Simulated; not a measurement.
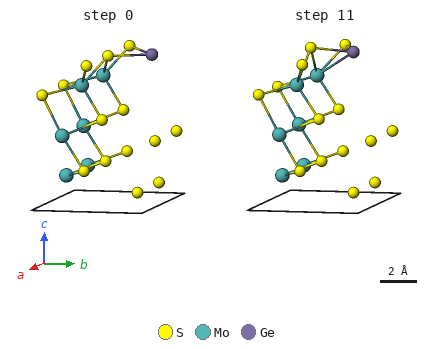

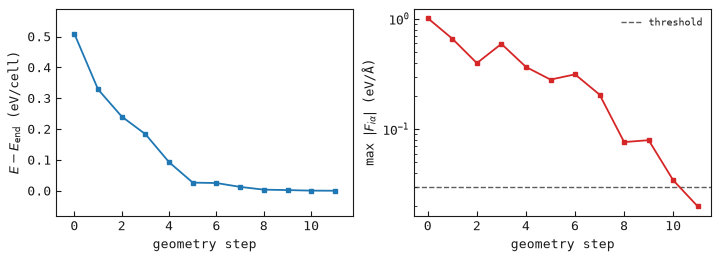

First and last geometry of a constrained relaxation of a slab of composition GeMo$_{6}$S$_{12}$ (cut from the R-3m phase), with the history of the run. A ball-and-stick model of the cell of the calculation, outlined in the plane, without the vacuum (origin shifted), seen slightly off an axis.

Case: Ge put at a hollow S-S-S site. The slab is the (1 0 1) face of MoS2 with Ge on it. 8 atoms are held fixed.

Theory: DFT PBE+D3(BJ), scalar-relativistic, plane waves, PAW.

The input:
```yaml
crystal:
  lattice:
    - [6.2669154366, 0.0, 0.0]
    - [-1.5667288591, 6.0271650297, 0.0]
    - [0.0, 0.0, 25.6733296132]
  atoms:
    - { symbol: S, position: [0.4455286917, 0.782114767, 0.3310828836] }
    - { symbol: S, position: [0.9455286917, 0.782114767, 0.3310828836] }
    - { symbol: Mo, position: [0.2668927957, 0.0675711827, 0.3565468839] }
    - { symbol: Mo, position: [0.7668927957, 0.0675711827, 0.3565468839] }
    - { symbol: S, position: [0.5882568996, 0.3530275984, 0.3820108843] }
    - { symbol: S, position: [0.0882568996, 0.3530275984, 0.3820108843] }
    - { symbol: S, position: [0.7124214874, 0.8496859497, 0.4355850722] }
    - { symbol: S, position: [0.2124214874, 0.8496859497, 0.4355850722] }
    - { symbol: Mo, position: [0.5333367887, 0.1333235405, 0.4565311553] }
    - { symbol: Mo, position: [0.0333367887, 0.1333235405, 0.4565311553] }
    - { symbol: S, position: [0.8562701633, 0.425046382, 0.4858586075] }
    - { symbol: S, position: [0.3562701633, 0.425046382, 0.4858586075] }
    - { symbol: S, position: [0.9829878688, 0.9319350534, 0.5429531836] }
    - { symbol: S, position: [0.4829878688, 0.9319350534, 0.5429531836] }
    - { symbol: Mo, position: [0.8053732089, 0.2214641954, 0.5592466284] }
    - { symbol: Mo, position: [0.3053732089, 0.2214641954, 0.5592466284] }
    - { symbol: S, position: [0.0943675389, 0.377447299, 0.6162847462] }
    - { symbol: S, position: [0.5943675389, 0.377447299, 0.6162847462] }
    - { symbol: Ge, position: [0.9277008723, 0.7107806323, 0.6139476906] }
basis:
  ecutwfc: 420
kpoints:
  mp_grid: { grid: [5, 5, 1] }
hamiltonian:
  xc: pbe
  dispersion: d3bj
scf:
  occupations: { method: gaussian, width: 0.1 }
output:
  forces: true
  eigenvalues: true
  write_density: true
  write_potential: true
  elf: true
  volumetric_format: npy
relax:
  adjacent_minimum: "off"
  f_tol: 0.03
  max_steps: 70
  constraints: [{ sites: [0, 1, 2, 3, 4, 5, 6, 7] }]
efield:
  axis: 3
  dipole_correction: true
  ramp_width: 0.04
```

Launched with:
```bash
dft run input.yaml --threads 4 --pin off --max-ram 10240MiB --backend cpu --events-out ev --progress --plain --runs-dir out
```

Read the history and describe the run.

Answer. It converged. The largest move is that of S17, 0.91 Å at 63° to the normal (+c side). By element the largest moves are S 0.91 Å, Ge 0.82 Å, Mo 0.17 Å. The lattice vectors keep their values. Near-neighbour distances that change, for instance: S13–Ge19 2.258 → 2.864 Å, Mo15–Ge19 3.266 → 2.803 Å, Mo9–Mo10 3.133 → 2.880 Å, Mo10–Mo16 3.113 → 2.905 Å. Among the angles between lasting bonds that change: Mo16–S17–Ge19 135.5° → 106.8°, S14–Mo16–S17 147.6° → 128.7°, S12–Mo16–S17 107.8° → 126.1°. After 11 geometry steps the energy has fallen by 0.509 eV per cell of the calculation. Largest force component left free by the constraints: 1 eV/Å at the start, 0.02 eV/Å at the end.

Limits of the set-up: the periodic images lie only 6.2 Å apart, so the values are limited by the cell's size.

Run time: the PBE+D3(BJ) relaxation behind this (19 atoms in its input) took 4.6 min of wall time on 4 threads of Intel Xeon 6975P-C (Granite Rapids), with a peak memory of 2.8 GiB. The host was shared with other jobs. The program was a development build.
